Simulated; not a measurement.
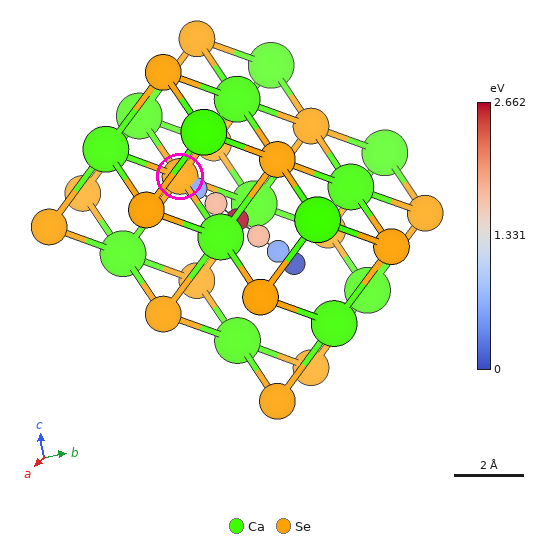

A search for the minimum-energy path of a defect cell of composition Ca8Se7 with a Se vacancy (15 atoms in the cell) by the nudged elastic band. Images are numbered from 0 (start) to 6 (end). The start is drawn whole; smaller spheres mark the moving atoms (Se) in the later images, joined by lines and coloured by the energy of the image relative to the start. A ball-and-stick model of the atoms within 5.7 Å of the middle of the path, seen slightly off an axis. The moving atom is ringed, with any periodic copies. Bonds to atoms that aren't drawn are left out.

Level of theory: DFT, PAW plane waves, PBE.

Input file:
```yaml
crystal:
  lattice:
    - [0.0, 5.895304, 5.895304]
    - [5.895304, 0.0, 5.895304]
    - [5.895304, 5.895304, 0.0]
  atoms:
    - { symbol: Ca, position: [0.00113841, 0.00028386, -0.00017378] }
    - { symbol: Se, position: [0.24591811, 0.25452725, 0.2514627] }
    - { symbol: Ca, position: [0.00047658, -0.00093914, 0.50022354] }
    - { symbol: Se, position: [0.24706568, 0.2576083, 0.74930895] }
    - { symbol: Ca, position: [0.00107994, 0.50166196, -0.00479195] }
    - { symbol: Se, position: [0.24869261, 0.75159095, 0.24772242] }
    - { symbol: Ca, position: [0.00146808, 0.50003868, 0.49923855] }
    - { symbol: Se, position: [0.24803494, 0.75650833, 0.75203627] }
    - { symbol: Ca, position: [0.49780225, -0.00340546, 0.00633312] }
    - { symbol: Se, position: [0.74798073, 0.24828793, 0.2486661] }
    - { symbol: Ca, position: [0.50066681, 0.00175561, 0.50086816] }
    - { symbol: Se, position: [0.74432097, 0.24960739, 0.75211214] }
    - { symbol: Ca, position: [0.49943982, 0.50348272, -0.00557735] }
    - { symbol: Se, position: [0.75662137, 0.7483795, 0.24914524] }
    - { symbol: Ca, position: [0.50081244, 0.49864512, 0.500027] }
kpoints:
  mp_grid: { grid: [2, 2, 2] }
magnetization:
  spin_polarized: false
scf:
  occupations: { method: fermi_dirac, width: 0.05 }
hamiltonian:
  pseudopotentials: { kind: paw }
  xc: pbe
basis:
  ecutwfc: 420
neb:
  images: 5
  relax_end_points: true
  climbing: true
  f_tol: 0.1
  max_iterations: 40
  order_check: false
  final_atoms:
    - { symbol: Ca, position: [0.00113841, 0.00028386, -0.00017378] }
    - { symbol: Se, position: [0.24591811, 0.25452725, 0.2514627] }
    - { symbol: Ca, position: [0.00047658, -0.00093914, 0.50022354] }
    - { symbol: Se, position: [0.24706568, 0.2576083, 0.74930895] }
    - { symbol: Ca, position: [0.00107994, 0.50166196, -0.00479195] }
    - { symbol: Se, position: [0.24869261, 0.75159095, 0.24772242] }
    - { symbol: Ca, position: [0.00146808, 0.50003868, 0.49923855] }
    - { symbol: Se, position: [0.24803494, 0.75650833, 0.75203627] }
    - { symbol: Ca, position: [0.49780225, -0.00340546, 0.00633312] }
    - { symbol: Se, position: [0.74982637, 0.74530741, -0.24825358] }
    - { symbol: Ca, position: [0.50066681, 0.00175561, 0.50086816] }
    - { symbol: Se, position: [0.74432097, 0.24960739, 0.75211214] }
    - { symbol: Ca, position: [0.49943982, 0.50348272, -0.00557735] }
    - { symbol: Se, position: [0.75662137, 0.7483795, 0.24914524] }
    - { symbol: Ca, position: [0.50081244, 0.49864512, 0.500027] }
```

Launched with:
```bash
dft run input.yaml --threads 4 --pin off --max-ram 8192MiB --backend cpu --events-out ev --progress --plain --runs-dir out
```

What moves, how far, and at what cost in energy?

Answer. It is a vacancy jump: a nearby atom moves into the empty site and leaves its own site empty. A Se atom travels furthest, 4.17 Å from end to end, along [0 1 −1], on a straight line. At the highest image its nearest neighbour (Ca) is 2.57 Å away, against 2.95 Å at the start, and the surrounding atoms stand up to 0.50 Å off the mean of their end positions. The two ends have the same energy, and the highest point, image 3, lies 2.66 eV above the start. The band converged in 6 iterations. The largest component of the band force went from 8.6 to 0.061 eV/Å. The climbing image converged on the top of the path. Its curvatures weren't checked. The force threshold of 0.1 eV/Å is loose, so the barrier is approximate.

Limits of the set-up: the k-point mesh may be coarse for a cell with partly filled bands; the periodic images lie only 8.3 Å apart, so the values are limited by the cell's size.

Cost: 2.7 min on 4 threads of Intel(R) Xeon(R) 6975P-C (Granite Rapids), on a shared host, peak memory 2.6 GiB.
